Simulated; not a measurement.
## Energy of BN along a shift of atoms along one path

System: BN (Cmc2₁, 4 atoms in the cell).
Method: DFT PBE, scalar-relativistic, plane waves, PAW, no spin polarisation.

The 7 runs differ only in the geometry, by a shift of atoms along one path in a fixed cell. The shift s is measured from run 4: N4 moves along the Cartesian direction (0.00, −1.00, 0.00), and B1, B2 and N3 with it in fixed proportion. The structure derives from a Materials Project entry.

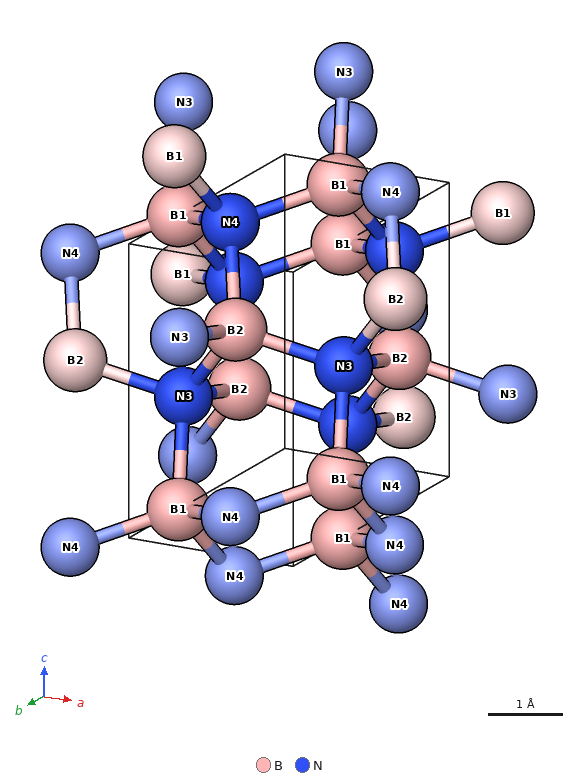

Figure 1. The structure of run 4 (ball-and-stick view of the cell 2 times as large as that of the calculation, set on its symmetry axes, seen at an oblique angle; neighbours outside the cell are drawn fainter; atoms are numbered from 1 in the order of the input). An atom can appear more than once, as a periodic image.

### Input of run 4
```yaml
crystal:
  lattice:
    - [2.5539396017, 0.0, 0.0]
    - [-1.2769698009, 2.2117765748, 0.0]
    - [0.0, 0.0, 4.226855]
  atoms:
    - { symbol: B, position: [0.6824954883, 0.3649909765, 0.999724] }
    - { symbol: B, position: [0.3175045117, 0.6350090235, 0.499724] }
    - { symbol: "N", position: [0.6497119704, 0.2994239408, 0.625276] }
    - { symbol: "N", position: [0.3502880296, 0.7005760592, 0.125276] }
basis:
  ecutwfc: 420
kpoints:
  mp_grid: { grid: [12, 12, 6] }
hamiltonian:
  xc: pbe
scf:
  occupations: { method: gaussian, width: 0.05 }
output:
  forces: true
  stress: true
  eigenvalues: true
```

Command:
```bash
dft run input.yaml --threads 2 --pin off --max-ram 5120MiB --backend cpu --events-out ev --progress --plain --runs-dir out
```

Lattice vectors (Å) and fractional positions of run 4:
```
   2.553940    0.000000    0.000000
  -1.276970    2.211777    0.000000
   0.000000    0.000000    4.226855
B   0.682495  0.364991  0.999724
B   0.317505  0.635009  0.499724
N   0.649712  0.299424  0.625276
N   0.350288  0.700576  0.125276
```

Run 3 differs from it as follows:
```diff
-    - { symbol: B, position: [0.6824954883, 0.3649909765, 0.999724] }
-    - { symbol: B, position: [0.3175045117, 0.6350090235, 0.499724] }
-    - { symbol: "N", position: [0.6497119704, 0.2994239408, 0.625276] }
-    - { symbol: "N", position: [0.3502880296, 0.7005760592, 0.125276] }
+    - { symbol: B, position: [0.7141531315, 0.4283062629, 0.999724] }
+    - { symbol: B, position: [0.2858468685, 0.5716937371, 0.499724] }
+    - { symbol: "N", position: [0.6158025779, 0.2316051558, 0.625276] }
+    - { symbol: "N", position: [0.3841974221, 0.7683948442, 0.125276] }
```

### Results, with one run withheld

| run | shift s of N4 (Å) | free energy per atom, from the lowest run given (meV) | pressure (GPa) | gap on the mesh (eV) | force along the path (eV/Å) |
| --- | --- | --- | --- | --- | --- |
| 1 | −0.2250 | 411.41 | 0.29 | 3.47 | 11.595 |
| 2 | −0.1875 | 308.94 | −0.27 | 3.90 | 10.246 |
| 3 | −0.1500 | ? | ? | ? | ? |
| 4 | 0.0000 | 0.17 | −0.21 | 5.12 | 2.895 |
| 5 | 0.1500 | 0.00 | −0.22 | 5.04 | −2.865 |
| 6 | 0.2250 | 80.16 | −0.66 | 4.72 | −5.664 |
| 7 | 0.3000 | 210.87 | −1.06 | 3.92 | −8.213 |

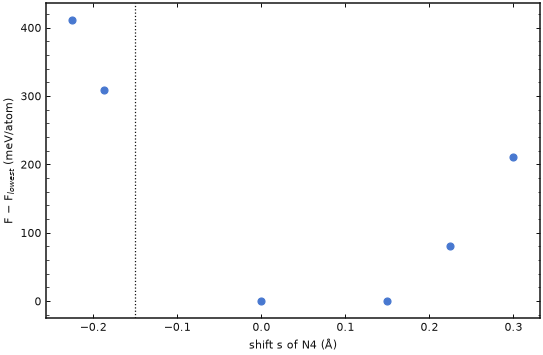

Figure 2. Free energy per atom of the runs given; the dotted line marks run 3.

Fit the runs given and predict run 3.

A cubic polynomial in the coordinate, fitted to the 6 runs given, misses them by at most 0.67 meV per atom. With x = s − 0.0438, it reads F = −21.862 − 298.6 x + 4801.4 x² − 338.61 x³ (meV per atom). At run 3 it gives 218.80 meV per atom, and the run itself gives 219.56. The slope of the fit gives a force −dF/ds of 8.791 eV/Å along the path (summed over the atoms that move), and the printed forces give 8.813 eV/Å. The fit has its minimum at s = 0.0750 Å. The gap on the mesh lies between 3.47 eV (run 1) and 5.12 eV (run 4); run 3 has 4.29 eV. These are gaps of this functional on this mesh, which can miss the band edges; they aren't the measured gap.

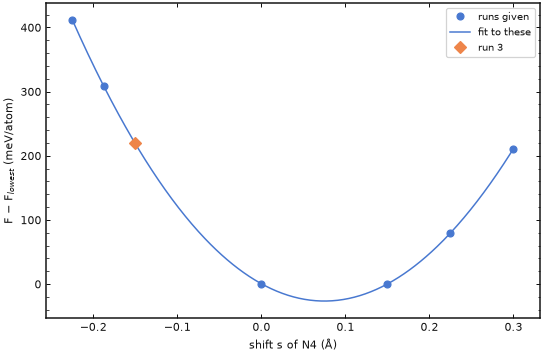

Figure 3. The fit and the withheld run.

### Output, shortened to warnings, some set-up lines, iterations and results (run 3)
```
Basis set: ecut = 420 eV, 465 PW (Γ), exchange–correlation on 36×36×60 points (8 copies of the dense FFT grid, shifted against one another)
Symmetry: 4 space group operations
k-points: 172 of 864 (time reversal used)
Initial density: superposition of atomic densities (neutral atoms: chi_scale 0, normalization atom), corrected by the library's trained network
[...]
SCF iter   1: F=—  HF=-1083.497026 eV  |F-HF|=—  |Δ(HF+E_count)|=         —  Δρ=4.67e-3  dr2=2.77e-3  ethr=1.77e-3  ⟨swp⟩=5.0  Hψ=10854  notcnv=0
SCF iter   2: F=—  HF=-1083.496865 eV  |F-HF|=—  |Δ(HF+E_count)|=   1.61e-4  Δρ=1.78e-3  dr2=3.52e-4  ethr=1.73e-5  ⟨swp⟩=2.5  Hψ=4847  notcnv=0
SCF iter   3: F=—  HF=-1083.496983 eV  |F-HF|=—  |Δ(HF+E_count)|=   1.18e-4  Δρ=8.38e-4  dr2=5.23e-5  ethr=2.20e-6  ⟨swp⟩=2.8  Hψ=3571  notcnv=0
SCF iter   4: F=—  HF=-1083.497035 eV  |F-HF|=—  |Δ(HF+E_count)|=   5.26e-5  Δρ=1.30e-4  dr2=1.29e-6  ethr=3.27e-7  ⟨swp⟩=2.6  Hψ=3569  notcnv=0
SCF iter   5: F=-1083.497038 eV  HF=-1083.497038 eV  |F-HF|=3.24e-8  |Δ(HF+E_count)|=   2.35e-6  Δρ=1.59e-5  dr2=1.97e-8  ethr=8.05e-9  ⟨swp⟩=2.0  Hψ=3377  notcnv=0
SCF iter   6: F=-1083.497038 eV  HF=-1083.497038 eV  |F-HF|=1.18e-10  |Δ(HF+E_count)|=   3.70e-8  Δρ=1.51e-6  dr2=2.31e-10  ethr=1.23e-10  ⟨swp⟩=1.8  Hψ=6403  notcnv=0
SCF 1 converged in 6 iterations: F = -1083.497038 eV  dr2 = 2.31e-10
SCF converged after 6 iterations
Free energy (F): -1083.497038 eV
Harris-Foulkes:  -1083.497038 eV  (|F-HF|=1.18e-10)
Internal energy: -1083.497038 eV  (E = F + TS)
E sigma→0 (E₀):  -1083.497038 eV
Fermi energy:    13.695698 eV
--- Per-component energies (eV) ---
  E_band       = 53.276944
  E_kinetic    = 368.618013
  E_local      = -347.504249  (includes V_loc(G=0)·N_el)
  E_nonlocal   = 113.141687
  E_hartree    = 97.609539
  E_xc         = -186.300765
  E_vxc        = -231.711036  (∫ρ·V_xc dr)
  E_paw        = -412.532578  (= ΣΔE_a)
  E_vpaw       = -44.486559  (= ΣTr[D̂ρ^β])
  E_aug_tail   = 0.000202  (compensation charges beyond the density's cutoff)
  E_ewald      = -716.528887
  E_smearing   = -0.000000  (= −TS)
  E_closure    = 0.000000  (closes the sum)
  Σ components = -1083.497038   (vs F -1083.497038, Δ=0.00e0)
--- Forces (eV/Å), atoms counted from 1 ---
  atom   1  B      0.00000000    -1.52864872     0.16177600
  atom   2  B     -0.00000000     1.52864872     0.16177600
  atom   3  N     -0.00000000     2.97945081    -0.16177257
  atom   4  N      0.00000000    -2.97945081    -0.16177257
  max |Σ_I F_I| component: 6.85e-6 eV/Å
--- Stress (GPa, compression-positive) ---
       -5.910062      -0.000000       0.000000
       -0.000000      -2.741004       0.000000
        0.000000       0.000000       7.012720
  P = ⅓ Tr σ = -0.5461 GPa (-5.461 kbar)
```

Time and hardware: 7 timed runs behind this (PBE single point; inputs of 4 atoms) took 2.5 to 3.5 s of wall time each (median 3.3 s), on 2 threads of Intel Xeon Platinum 8259CL (Skylake/Cascade Lake). The hosts were shared, and the program was a development build.
